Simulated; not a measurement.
NaTiO$_{2}$

The calculation's input:

```
crystal:
  lattice:
    - [1.50659145, 0.8698309792, 5.3990454898]
    - [-1.50659145, 0.8698309792, 5.3990454898]
    - [0.0, -1.7396619584, 5.3990454898]
  atoms:
    - { symbol: Ti, position: [0.5, 0.5, 0.5] }
    - { symbol: Na, position: [0.0, 0.0, 0.0] }
    - { symbol: O, position: [0.23619639, 0.23619639, 0.23619639] }
    - { symbol: O, position: [0.76380361, 0.76380361, 0.76380361] }
kpoints:
  mp_grid: { grid: [10, 10, 10] }
scf:
  occupations: { method: fermi_dirac, width: 0.05 }
hamiltonian:
  xc: pbesol
  pseudopotentials: { kind: all_electron, datasets: crystal }
output:
  forces: true
  stress: true
  eigenvalues: true
  dos: { projected: false, de: 0.1, e_range: [-10, 8] }
  elf: true
  volumetric_format: npy
```

Run with:

```sh
dft run input.yaml --threads 2 --pin off --max-ram 8192MiB --backend cpu --events-out ev --progress --plain --runs-dir out
```

Below, planes, directions and counts refer to the conventional cell (a = 3.01 Å, b = 3.01 Å, c = 16.20 Å, α = 90.00°, β = 90.00°, γ = 120.00°).

Space group R-3m; a structure from a database of computed crystals, not necessarily the ambient phase; computed pressure about −4 GPa in this cell.

The calculation used Kohn-Sham DFT of a periodic cell, PBEsol, all-electron PAW datasets made for the crystal.

### What will maps of the electron localisation function show?

Ti–O (2.07 Å): the ELF peaks at about 0.80 in the valence shell of O, 0.6 Å from its nucleus, and is about 0.15 at the midpoint: no localised pair shows between them.
Na–O (2.35 Å): the ELF peaks at about 0.80 in the valence shell of O, 0.6 Å from its nucleus, and is about 0.15 at the midpoint: no localised pair shows between them.

### Metal or insulator at this level of theory?

It has no gap at the Fermi level in this calculation; for some compounds with open d or f shells that is a failure of the functional, or of the magnetic order tried, and not a property.

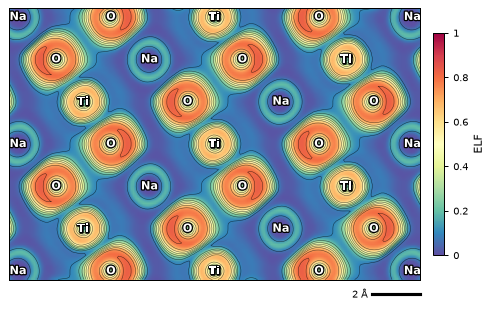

Computed electron localisation function on the (110) plane of the conventional cell. 

Timing: the run behind this (4 atoms in its input) took 14 s of wall time on 2 threads of Arm Neoverse V2, with a peak memory of 0.92 GiB. The host was shared, and the program was a development build.
